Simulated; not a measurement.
**Geometry relaxation of Cu (part 1 of 3)**

- system: Cu (slab, 28 atoms in the cell)
- method: DFT PBE+D3(BJ), scalar-relativistic, plane waves, PAW, no spin polarisation

The structure derives from an entry of the Crystallography Open Database. The input holds or restrains some coordinates.

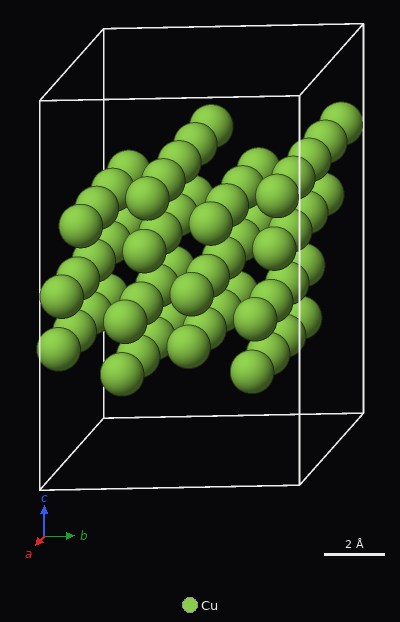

The structure as given in the input (spheres-only view of the 2 × 1 repeat of the cell, with the vacuum cut short, seen slightly off an axis). An atom can appear more than once, as a periodic image.

### Input file
```yaml
crystal:
  lattice:
    - [5.0393684, 0.0, 0.0]
    - [-2.5196842, 8.3568470816, 0.0]
    - [0.0, 0.0, 23.4463817172]
  atoms:
    - { symbol: Cu, position: [0.1363636364, 0.7727272727, 0.362529285] }
    - { symbol: Cu, position: [0.1363636364, 0.2727272727, 0.362529285] }
    - { symbol: Cu, position: [0.6363636364, 0.7727272727, 0.362529285] }
    - { symbol: Cu, position: [0.6363636364, 0.2727272727, 0.362529285] }
    - { symbol: Cu, position: [0.2727272727, 0.5454545455, 0.4083528567] }
    - { symbol: Cu, position: [0.2727272727, 0.0454545455, 0.4083528567] }
    - { symbol: Cu, position: [0.7727272727, 0.5454545455, 0.4083528567] }
    - { symbol: Cu, position: [0.7727272727, 0.0454545455, 0.4083528567] }
    - { symbol: Cu, position: [0.4090909091, 0.3181818182, 0.4541764283] }
    - { symbol: Cu, position: [0.4090909091, 0.8181818182, 0.4541764283] }
    - { symbol: Cu, position: [0.9090909091, 0.3181818182, 0.4541764283] }
    - { symbol: Cu, position: [0.9090909091, 0.8181818182, 0.4541764283] }
    - { symbol: Cu, position: [0.5454545455, 0.0909090909, 0.5] }
    - { symbol: Cu, position: [0.5454545455, 0.5909090909, 0.5] }
    - { symbol: Cu, position: [0.0454545455, 0.0909090909, 0.5] }
    - { symbol: Cu, position: [0.0454545455, 0.5909090909, 0.5] }
    - { symbol: Cu, position: [0.6818181818, 0.8636363636, 0.5458235717] }
    - { symbol: Cu, position: [0.6818181818, 0.3636363636, 0.5458235717] }
    - { symbol: Cu, position: [0.1818181818, 0.8636363636, 0.5458235717] }
    - { symbol: Cu, position: [0.1818181818, 0.3636363636, 0.5458235717] }
    - { symbol: Cu, position: [0.8181818182, 0.6363636364, 0.5916471433] }
    - { symbol: Cu, position: [0.8181818182, 0.1363636364, 0.5916471433] }
    - { symbol: Cu, position: [0.3181818182, 0.6363636364, 0.5916471433] }
    - { symbol: Cu, position: [0.3181818182, 0.1363636364, 0.5916471433] }
    - { symbol: Cu, position: [0.9545454545, 0.4090909091, 0.637470715] }
    - { symbol: Cu, position: [0.9545454545, 0.9090909091, 0.637470715] }
    - { symbol: Cu, position: [0.4545454545, 0.4090909091, 0.637470715] }
    - { symbol: Cu, position: [0.4545454545, 0.9090909091, 0.637470715] }
basis:
  ecutwfc: 420
kpoints:
  mp_grid: { grid: [6, 4, 1] }
hamiltonian:
  xc: pbe
  dispersion: d3bj
scf:
  occupations: { method: gaussian, width: 0.1 }
output:
  forces: true
  eigenvalues: true
  write_density: true
  write_potential: true
  elf: true
  volumetric_format: npy
relax:
  adjacent_minimum: "off"
  f_tol: 0.03
  max_steps: 70
  constraints: [{ sites: [0, 1, 2, 3, 4, 5, 6, 7, 8, 9, 10, 11] }]
efield:
  axis: 3
  dipole_correction: true
```

Launch command:
```bash
dft run input.yaml --threads 8 --pin off --max-ram 22528MiB --backend cpu --events-out ev --progress --plain --runs-dir out
```

### Log
```
Warning: crystal.symmetry: narrowed to the stabiliser of the k-point mesh — unitary ops 8 → 4; excluded 4 operations that carry a point of the 6×4×1 mesh (shift [0, 0, 0]) off the mesh (the run samples exactly the mesh kpoints.mp_grid names, as under crystal.symmetry.detect: false, and its converged state has the mesh's symmetry, not the crystal's; ε∞, the Born charges and the force constants of a linear response (`dielectric:` by the response, `phonons.method: dfpt`) are averaged over those of the crystal's operations that the state keeps within a tolerance, where `mesh_tensors`, `unaveraged_element` or `gamma_mean_max_change_ev_ang2` stands beside them; a row that `dielectric.field_direction` solves alone is averaged likewise, with nothing beside; a Γ-centred mesh of equal divisions is mapped onto itself by every operation and keeps the whole group, as does a half-shifted one under kpoints.further_shifts: images)
Engine: dft, x86_64-unknown-linux-gnu
Pseudopotentials: kind: paw
Pseudopotential: Cu, paw, valence charge 19, recommended cutoff 420 eV (normal), Cu.paw
Functional definition: PBE
  parameter kappa = 0.804
  parameter beta = 0.06672455060314922
  exchange = pbe_x(kappa = kappa, mu = beta*pi^2/3)
  correlation = pbe_c(beta = beta)
Crystal: 28 atoms, lattice volume = 987.403 Å³
Basis set: ecut = 420 eV, 19325 PW (Γ), exchange–correlation on 72×120×320 points (8 copies of the dense FFT grid, shifted against one another)
Bands: 320, of which v1, the nominal top of the filled ones, is band 266 counted from 1 (265 counted from 0)
Symmetry: 4 space group operations
k-points: 14 of 24 (time reversal used)
Non-local potential: Cu, projectors of the file, l = 0: 3, l = 1: 2, l = 2: 3, l = 3: 1
PAW form: soft (Blöchl's): semilocal exchange-correlation on the pseudo side does not see the compensation charge
PAW one-centre angular grid: Cu, 590 points (default); XC on 64 Gauss nodes
Initial density: superposition of atomic densities (neutral atoms: chi_scale 0, normalization atom), corrected by the library's trained network
Initial wavefunctions: pseudopotential atomic-orbital guess
Functional: x = pbe(κ = 0.804, μ = 0.2195149727645171), c = pbe(β = 0.06672455060314922)
SCF iter   1: F=—  HF=-185507.992218 eV  |F-HF|=—  |Δ(HF+E_count)|=         —  Δρ=1.43e-3  dr2=1.41e-1  ethr=1.77e-3  p=0.000 e·Å  D=2.99e-13 V/Å  ΔV_dip=-0.00 eV  dr2_dipole=2.60e-8  V_vac-E_F(+/−)=4.29/4.29 eV  ⟨swp⟩=6.7  Hψ=17937  notcnv=0  defer=353
efield: sawtooth ramp at fractional position 0.9500 (placed from the atoms, in the widest stretch of the axis that holds none; the zero of the levels goes with the place), width 0.1000; the density the first Hamiltonian is built on has a dipole p = 0.000 e·Å; the dipole correction subtracts the counter field D = 2.99e-13 V/Å, which shifts the + side's vacuum level by -0.00 eV against the − side's; the planar-averaged density in the ramp window peaks in size at 6.3e-6 e/Å³
preconditioner: auto → LDOS  [metal: Δε(μ)=0.014 eV  Ē_g=8.045 eV  σ=0.100 eV  W_gap=0.08  n_scr=236 (ndim 8)  ℏωp=20.7 eV  f_vac=0.622  D(μ)=11.82/eV (n_scr^D=48)  β→1.0]
SCF iter   2: F=—  HF=-185508.043401 eV  |F-HF|=—  |Δ(HF+E_count)|=   5.12e-2  Δρ=3.88e-3  dr2=9.12e-2  ethr=2.64e-5  p=0.000 e·Å  D=2.30e-6 V/Å  ΔV_dip=-0.00 eV  dr2_dipole=2.82e-12  V_vac-E_F(+/−)=4.41/4.41 eV  ⟨swp⟩=2.6  Hψ=9046  notcnv=0  defer=493
SCF iter   3: F=—  HF=-185508.025420 eV  |F-HF|=—  |Δ(HF+E_count)|=   1.80e-2  Δρ=5.12e-4  dr2=3.51e-3  ethr=1.71e-5  p=-0.000 e·Å  D=-2.18e-6 V/Å  ΔV_dip=0.00 eV  dr2_dipole=1.97e-8  V_vac-E_F(+/−)=4.41/4.41 eV  ⟨swp⟩=2.0  Hψ=5923  notcnv=0  defer=493
SCF iter   4: F=—  HF=-185508.025833 eV  |F-HF|=—  |Δ(HF+E_count)|=   4.13e-4  Δρ=6.74e-4  dr2=4.53e-3  ethr=6.60e-7  p=-0.000 e·Å  D=-1.47e-6 V/Å  ΔV_dip=0.00 eV  dr2_dipole=1.41e-8  V_vac-E_F(+/−)=4.42/4.42 eV  ⟨swp⟩=2.9  Hψ=7826  notcnv=0  defer=493
SCF iter   5: F=—  HF=-185508.025579 eV  |F-HF|=—  |Δ(HF+E_count)|=   2.54e-4  Δρ=3.48e-4  dr2=8.32e-4  ethr=6.60e-7  p=-0.000 e·Å  D=-5.44e-7 V/Å  ΔV_dip=0.00 eV  dr2_dipole=2.79e-8  V_vac-E_F(+/−)=4.44/4.44 eV  ⟨swp⟩=2.0  Hψ=5910  notcnv=0  defer=493
SCF iter   6: F=—  HF=-185508.025499 eV  |F-HF|=—  |Δ(HF+E_count)|=   7.94e-5  Δρ=8.46e-5  dr2=5.85e-5  ethr=1.56e-7  p=-0.000 e·Å  D=-1.30e-7 V/Å  ΔV_dip=0.00 eV  dr2_dipole=9.73e-11  V_vac-E_F(+/−)=4.45/4.45 eV  ⟨swp⟩=2.1  Hψ=5853  notcnv=0  defer=493
SCF iter   7: F=-185508.025541 eV  HF=-185508.025528 eV  |F-HF|=1.23e-5  |Δ(HF+E_count)|=   2.89e-5  Δρ=3.77e-5  dr2=1.08e-5  ethr=4.23e-9  p=-0.000 e·Å  D=-1.10e-6 V/Å  ΔV_dip=0.00 eV  dr2_dipole=3.85e-9  V_vac-E_F(+/−)=4.45/4.45 eV  ⟨swp⟩=25.1  Hψ=54201  notcnv=0
SCF 1 converged in 7 iterations: F = -185508.025541 eV  dr2 = 1.08e-5
  greatest PAW one-centre occupation: 1.000 electrons in one spin orbital (limit 2), on the Cu atom at site 3 (counted from 0), in its partial waves of l = 0
relax step   1: F+E_penalty+E_count = -185508.02554076 eV  Δ(F+E_penalty+E_count) = +0.000e0 eV  max|allowed force component| = 3.521e-1 eV/Å  Δτ_max = 0.0000 Å  (7 SCF iters, dr2 threshold 2.25e-5 eV, accepted)
Initial density: handed on by an earlier stage of this run
Initial wavefunctions: those handed on with the density
iter 1 solved again at ethr=3.04e-6 eV; its pass at ethr=3.10e-3 eV (dr2=1.62e-2 eV) is discarded
SCF iter   1: F=—  HF=-185508.080981 eV  |F-HF|=—  |Δ(HF+E_count)|=         —  Δρ=1.79e-3  dr2=1.65e-2  ethr=3.04e-6  p=-0.000 e·Å  D=-1.00e-6 V/Å  ΔV_dip=0.00 eV  dr2_dipole=3.07e-4  V_vac-E_F(+/−)=4.45/4.45 eV  ⟨swp⟩=2.9  Hψ=12773  notcnv=0  defer=627
efield: sawtooth ramp at fractional position 0.9500 (handed on by an earlier solve), width 0.1000; the density the first Hamiltonian is built on has a dipole p = -0.000 e·Å; the dipole correction subtracts the counter field D = -1.00e-6 V/Å, which shifts the + side's vacuum level by +0.00 eV against the − side's; the planar-averaged density in the ramp window peaks in size at 6.6e-7 e/Å³
preconditioner: auto → LDOS  [metal: Δε(μ)=0.026 eV  Ē_g=8.115 eV  σ=0.100 eV  W_gap=0.15  n_scr=236 (ndim 8)  ℏωp=20.7 eV  f_vac=0.622  D(μ)=11.63/eV (n_scr^D=48)  β→1.0]
SCF iter   2: F=—  HF=-185508.074532 eV  |F-HF|=—  |Δ(HF+E_count)|=   6.45e-3  Δρ=1.03e-3  dr2=8.86e-3  ethr=3.04e-6  p=-0.004 e·Å  D=-8.22e-4 V/Å  ΔV_dip=0.02 eV  dr2_dipole=5.80e-4  V_vac-E_F(+/−)=4.47/4.45 eV  ⟨swp⟩=2.0  Hψ=7198  notcnv=0  defer=627
SCF iter   3: F=—  HF=-185508.074121 eV  |F-HF|=—  |Δ(HF+E_count)|=   4.11e-4  Δρ=1.06e-3  dr2=6.70e-3  ethr=1.67e-6  p=-0.002 e·Å  D=-3.49e-4 V/Å  ΔV_dip=0.01 eV  dr2_dipole=9.07e-6  V_vac-E_F(+/−)=4.46/4.45 eV  ⟨swp⟩=2.0  Hψ=7256  notcnv=0  defer=627
SCF iter   4: F=—  HF=-185508.072780 eV  |F-HF|=—  |Δ(HF+E_count)|=   1.34e-3  Δρ=2.24e-4  dr2=3.37e-4  ethr=1.26e-6  p=-0.003 e·Å  D=-5.74e-4 V/Å  ΔV_dip=0.01 eV  dr2_dipole=9.68e-8  V_vac-E_F(+/−)=4.47/4.45 eV  ⟨swp⟩=2.0  Hψ=6307  notcnv=0  defer=627
SCF iter   5: F=—  HF=-185508.072765 eV  |F-HF|=—  |Δ(HF+E_count)|=   1.57e-5  Δρ=1.56e-4  dr2=1.39e-4  ethr=6.33e-8  p=-0.004 e·Å  D=-6.43e-4 V/Å  ΔV_dip=0.02 eV  dr2_dipole=7.73e-9  V_vac-E_F(+/−)=4.47/4.45 eV  ⟨swp⟩=2.4  Hψ=6833  notcnv=0  defer=627
SCF iter   6: F=-185508.072738 eV  HF=-185508.072738 eV  |F-HF|=8.71e-8  |Δ(HF+E_count)|=   2.65e-5  Δρ=1.78e-5  dr2=3.66e-6  ethr=1.46e-9  p=-0.004 e·Å  D=-6.63e-4 V/Å  ΔV_dip=0.02 eV  dr2_dipole=8.21e-7  V_vac-E_F(+/−)=4.47/4.45 eV  ⟨swp⟩=19.1  Hψ=45809  notcnv=0
SCF 2 converged in 6 iterations: F = -185508.072738 eV  dr2 = 3.66e-6
relax step   2: F+E_penalty+E_count = -185508.07273808 eV  Δ(F+E_penalty+E_count) = -4.720e-2 eV  max|allowed force component| = 2.455e-1 eV/Å  Δτ_max = 0.0286 Å  (6 SCF iters, dr2 threshold 7.75e-6 eV, accepted)
SCF iter   1: F=—  HF=-185508.159524 eV  |F-HF|=—  |Δ(HF+E_count)|=         —  Δρ=4.12e-3  dr2=8.73e-2  ethr=1.64e-4  p=-0.004 e·Å  D=-6.62e-4 V/Å  ΔV_dip=0.02 eV  dr2_dipole=4.37e-6  V_vac-E_F(+/−)=4.47/4.45 eV  ⟨swp⟩=4.3  Hψ=9039  notcnv=0  defer=624
efield: sawtooth ramp at fractional position 0.9500 (handed on by an earlier solve), width 0.1000; the density the first Hamiltonian is built on has a dipole p = -0.004 e·Å; the dipole correction subtracts the counter field D = -6.62e-4 V/Å, which shifts the + side's vacuum level by +0.02 eV against the − side's; the planar-averaged density in the ramp window peaks in size at 6.9e-6 e/Å³
preconditioner: auto → LDOS  [metal: Δε(μ)=0.015 eV  Ē_g=8.114 eV  σ=0.100 eV  W_gap=0.08  n_scr=236 (ndim 8)  ℏωp=20.7 eV  f_vac=0.622  D(μ)=11.67/eV (n_scr^D=48)  β→1.0]
SCF iter   2: F=—  HF=-185508.126211 eV  |F-HF|=—  |Δ(HF+E_count)|=   3.33e-2  Δρ=2.66e-3  dr2=6.47e-2  ethr=1.64e-5  p=-0.013 e·Å  D=-2.47e-3 V/Å  ΔV_dip=0.06 eV  dr2_dipole=6.76e-3  V_vac-E_F(+/−)=4.52/4.46 eV  ⟨swp⟩=2.0  Hψ=8566  notcnv=0  defer=624
SCF iter   3: F=—  HF=-185508.123264 eV  |F-HF|=—  |Δ(HF+E_count)|=   2.95e-3  Δρ=2.59e-3  dr2=3.81e-2  ethr=1.22e-5  p=-0.008 e·Å  D=-1.54e-3 V/Å  ΔV_dip=0.04 eV  dr2_dipole=2.27e-5  V_vac-E_F(+/−)=4.49/4.45 eV  ⟨swp⟩=2.0  Hψ=7299  notcnv=0  defer=624
SCF iter   4: F=—  HF=-185508.115541 eV  |F-HF|=—  |Δ(HF+E_count)|=   7.72e-3  Δρ=3.17e-4  dr2=9.37e-4  ethr=7.17e-6  p=-0.012 e·Å  D=-2.17e-3 V/Å  ΔV_dip=0.05 eV  dr2_dipole=1.55e-4  V_vac-E_F(+/−)=4.50/4.45 eV  ⟨swp⟩=2.0  Hψ=6344  notcnv=0  defer=624
SCF iter   5: F=—  HF=-185508.115418 eV  |F-HF|=—  |Δ(HF+E_count)|=   1.23e-4  Δρ=3.68e-4  dr2=8.87e-4  ethr=1.76e-7  p=-0.013 e·Å  D=-2.44e-3 V/Å  ΔV_dip=0.06 eV  dr2_dipole=5.78e-5  V_vac-E_F(+/−)=4.50/4.45 eV  ⟨swp⟩=3.0  Hψ=9404  notcnv=0  defer=624
SCF iter   6: F=—  HF=-185508.115269 eV  |F-HF|=—  |Δ(HF+E_count)|=   1.49e-4  Δρ=4.67e-5  dr2=6.61e-5  ethr=1.67e-7  p=-0.014 e·Å  D=-2.50e-3 V/Å  ΔV_dip=0.06 eV  dr2_dipole=2.65e-5  V_vac-E_F(+/−)=4.51/4.45 eV  ⟨swp⟩=2.0  Hψ=5905  notcnv=0  defer=624
SCF iter   7: F=—  HF=-185508.115282 eV  |F-HF|=—  |Δ(HF+E_count)|=   1.34e-5  Δρ=5.10e-5  dr2=2.29e-5  ethr=1.24e-8  p=-0.014 e·Å  D=-2.61e-3 V/Å  ΔV_dip=0.06 eV  dr2_dipole=3.81e-6  V_vac-E_F(+/−)=4.51/4.45 eV  ⟨swp⟩=2.0  Hψ=5991  notcnv=0  defer=624
SCF iter   8: F=-185508.115281 eV  HF=-185508.115282 eV  |F-HF|=1.42e-6  |Δ(HF+E_count)|=   3.51e-7  Δρ=2.19e-5  dr2=3.60e-6  ethr=7.08e-10  p=-0.014 e·Å  D=-2.64e-3 V/Å  ΔV_dip=0.06 eV  dr2_dipole=4.59e-7  V_vac-E_F(+/−)=4.51/4.45 eV  ⟨swp⟩=19.4  Hψ=43976  notcnv=0
SCF 3 converged in 8 iterations: F = -185508.115281 eV  dr2 = 3.60e-6
relax step   3: F+E_penalty+E_count = -185508.11528086 eV  Δ(F+E_penalty+E_count) = -4.254e-2 eV  max|allowed force component| = 9.687e-3 eV/Å  Δτ_max = 0.0645 Å  (8 SCF iters, dr2 threshold 3.77e-6 eV, accepted)
iter 1 solved again at ethr=6.78e-10 eV; its pass at ethr=3.10e-3 eV (dr2=3.61e-6 eV) is discarded
SCF iter   1: F=—  HF=-185508.115298 eV  |F-HF|=—  |Δ(HF+E_count)|=         —  Δρ=2.19e-5  dr2=3.61e-6  ethr=6.78e-10  p=-0.014 e·Å  D=-2.64e-3 V/Å  ΔV_dip=0.06 eV  dr2_dipole=4.63e-7  V_vac-E_F(+/−)=4.51/4.45 eV  ⟨swp⟩=1.0  Hψ=10416  notcnv=0
efield: sawtooth ramp at fractional position 0.9500 (handed on by an earlier solve), width 0.1000; the density the first Hamiltonian is built on has a dipole p = -0.014 e·Å; the dipole correction subtracts the counter field D = -2.64e-3 V/Å, which shifts the + side's vacuum level by +0.06 eV against the − side's; the planar-averaged density in the ramp window peaks in size at 6.7e-6 e/Å³
preconditioner: auto → LDOS  [metal: Δε(μ)=0.018 eV  Ē_g=8.127 eV  σ=0.100 eV  W_gap=0.10  n_scr=236 (ndim 8)  ℏωp=20.7 eV  f_vac=0.622  D(μ)=11.63/eV (n_scr^D=48)  β→1.0]
SCF iter   2: F=—  HF=-185508.115287 eV  |F-HF|=—  |Δ(HF+E_count)|=   1.06e-5  Δρ=5.40e-5  dr2=1.61e-5  ethr=6.78e-10  p=-0.014 e·Å  D=-2.65e-3 V/Å  ΔV_dip=0.06 eV  dr2_dipole=3.08e-9  V_vac-E_F(+/−)=4.51/4.45 eV  ⟨swp⟩=2.5  Hψ=7589  notcnv=0
SCF iter   3: F=—  HF=-185508.115284 eV  |F-HF|=—  |Δ(HF+E_count)|=   2.58e-6  Δρ=1.36e-5  dr2=1.22e-6  ethr=6.78e-10  p=-0.015 e·Å  D=-2.67e-3 V/Å  ΔV_dip=0.06 eV  dr2_dipole=1.01e-7  V_vac-E_F(+/−)=4.51/4.45 eV  ⟨swp⟩=2.3  Hψ=7435  notcnv=0
SCF iter   4: F=—  HF=-185508.115284 eV  |F-HF|=—  |Δ(HF+E_count)|=   4.29e-8  Δρ=7.28e-6  dr2=3.44e-7  ethr=2.30e-10  p=-0.015 e·Å  D=-2.67e-3 V/Å  ΔV_dip=0.06 eV  dr2_dipole=1.35e-8  V_vac-E_F(+/−)=4.51/4.45 eV  ⟨swp⟩=2.0  Hψ=6685  notcnv=0
iter 5 did not close the SCF: its close was put off until two iterations running show no level that it waits for move by more than its bar (scf_convergence_deferred on its scf_iter line)
SCF iter   5: F=-185508.115284 eV  HF=-185508.115284 eV  |F-HF|=3.08e-8  |Δ(HF+E_count)|=   4.30e-8  Δρ=1.01e-6  dr2=1.11e-8  ethr=1.88e-11  p=-0.015 e·Å  D=-2.67e-3 V/Å  ΔV_dip=0.06 eV  dr2_dipole=3.18e-9  V_vac-E_F(+/−)=4.51/4.45 eV  ⟨swp⟩=12.9  Hψ=35334  notcnv=0
iter 6 did not close the SCF: its close was put off until two iterations running show no level that it waits for move by more than its bar (scf_convergence_deferred on its scf_iter line)
SCF iter   6: F=-185508.115284 eV  HF=-185508.115284 eV  |F-HF|=3.17e-9  |Δ(HF+E_count)|=   3.61e-8  Δρ=6.75e-7  dr2=3.31e-9  ethr=2.09e-12  p=-0.015 e·Å  D=-2.67e-3 V/Å  ΔV_dip=0.06 eV  dr2_dipole=3.46e-10  V_vac-E_F(+/−)=4.51/4.45 eV  ⟨swp⟩=8.9  Hψ=28851  notcnv=0
SCF iter   7: F=-185508.115284 eV  HF=-185508.115284 eV  |F-HF|=1.28e-9  |Δ(HF+E_count)|=   3.84e-9  Δρ=2.12e-7  dr2=4.96e-10  ethr=1.00e-12  p=-0.015 e·Å  D=-2.67e-3 V/Å  ΔV_dip=0.06 eV  dr2_dipole=6.66e-12  V_vac-E_F(+/−)=4.51/4.45 eV  ⟨swp⟩=8.4  Hψ=27944  notcnv=0
SCF 4 converged in 7 iterations: F = -185508.115284 eV  dr2 = 4.96e-10
relax step   4: F+E_penalty+E_count = -185508.11528444 eV  Δ(F+E_penalty+E_count) = -3.582e-6 eV  max|allowed force component| = 9.609e-3 eV/Å  Δτ_max = 0.0000 Å  (7 SCF iters, accepted)
```

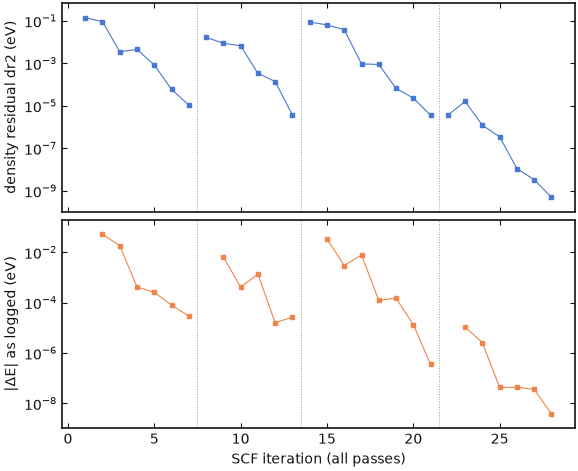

Convergence of the self-consistent field: density residual dr2 and size of the energy change against the SCF iteration. The dotted lines part the SCF passes of the relaxation: geometry steps, rejected trials and re-solves on a re-selected basis. The passes take 7, 6, 8 and 7 iterations.

Run time: a run of the PBE+D3(BJ) relaxation behind this (28 atoms in its input) took 8.4 min of wall time on 8 threads of AMD EPYC 7R43 (Zen 3), with a peak memory of 11 GiB. The host was shared with other jobs. The program was a development build.
